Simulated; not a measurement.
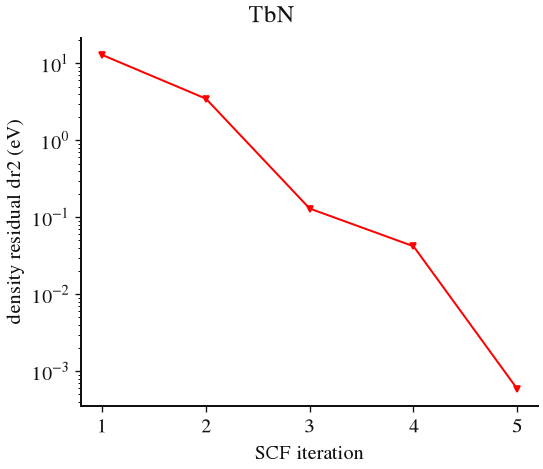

The plot shows the SCF iterations of a calculation: density residual dr2. dr2 is the charge part; the magnetisation has a residual of its own.

TbN (2 atoms in the cell), run with an electronic-structure code.

```
crystal:
  lattice:
    - [0.0, 2.4665, 2.4665]
    - [2.4665, 0.0, 2.4665]
    - [2.4665, 2.4665, 0.0]
  atoms:
    - { symbol: Tb, position: [0.0, 0.0, 0.0], spin: 6.0 }
    - { symbol: "N", position: [0.5, 0.5, 0.5] }
  symmetry: { detect: false }
magnetization:
  spin_polarized: true
kpoints:
  mp_grid: { grid: [14, 14, 14] }
  band_path:
    path:
      - [0.0, 0.0, 0.0]
      - [0.5, 0.0, 0.5]
      - [0.625, 0.25, 0.625]
      - [0.375, 0.375, 0.75]
      - [0.0, 0.0, 0.0]
      - [0.5, 0.5, 0.5]
      - [0.5, 0.25, 0.75]
      - [0.5, 0.0, 0.5]
    npoints: 5
scf:
  occupations: { method: fermi_dirac, width: 0.05 }
hamiltonian:
  xc: lda
  pseudopotentials: { kind: paw }
  dispersion: d3bj
  hubbard: { sites: [{ species: Tb, l: f, u_eff: 4.0 }], double_counting: fll }
output:
  forces: true
  stress: true
  eigenvalues: true
  efg: { contact_densities: true }
```

Run as:
```bash
dft run input.yaml --threads 1 --pin off --max-ram 3072MiB --backend cpu --events-out ev --progress --plain --runs-dir out
```

**Did the calculation converge?**

It was still iterating, at step 5, when the time limit ended it. The residual goes from 13 at the first step to 6 × 10⁻⁴ at the last.

The run behind this (2 atoms in its input) was stopped at its time limit after 2.2 min of wall time on one thread of Intel Xeon 6975P-C (Granite Rapids), with a peak memory of 2 GiB. The host was shared with other jobs. The program was a development build.
